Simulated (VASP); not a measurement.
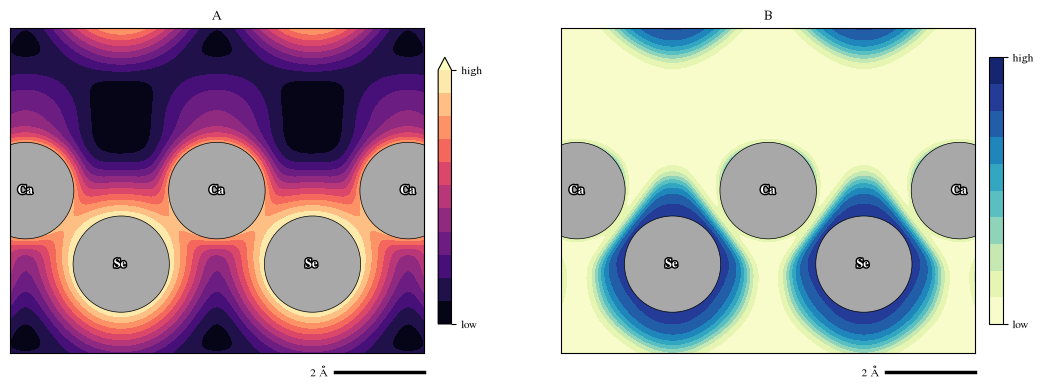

CaSe: 2 fields on the (010) plane of the conventional cell, with unlabelled colour scales. Grey discs cover the atomic cores.

Space group I-4m2; a structure from a database of computed crystals, not necessarily the ambient phase; changed on purpose from its base cell (strain -0.080 along x and y, +0.000 along z, atoms carried along); computed pressure about 7 GPa in this cell.

Level of theory: VASP, Kohn-Sham DFT of a periodic cell, PBE, VASP PAW PBE potentials, recommended.

> Match the panels to the quantities (electron localisation function and valence pseudo-density).

Panel A: valence pseudo-density. Panel B: electron localisation function. From the grid: Ca–Se (2.71 Å): ρ is about 0.29 e/Å³ halfway; the ELF is about 0.40 at the midpoint: a largely ionic contact.

The PBE single point behind this (2 atoms in its input) took 13 s (wall time) on one MPI rank of Intel Xeon 6975P-C (Granite Rapids). The command was `mpirun -np 1 vasp_std > vasp.out`. The host was shared with other jobs.
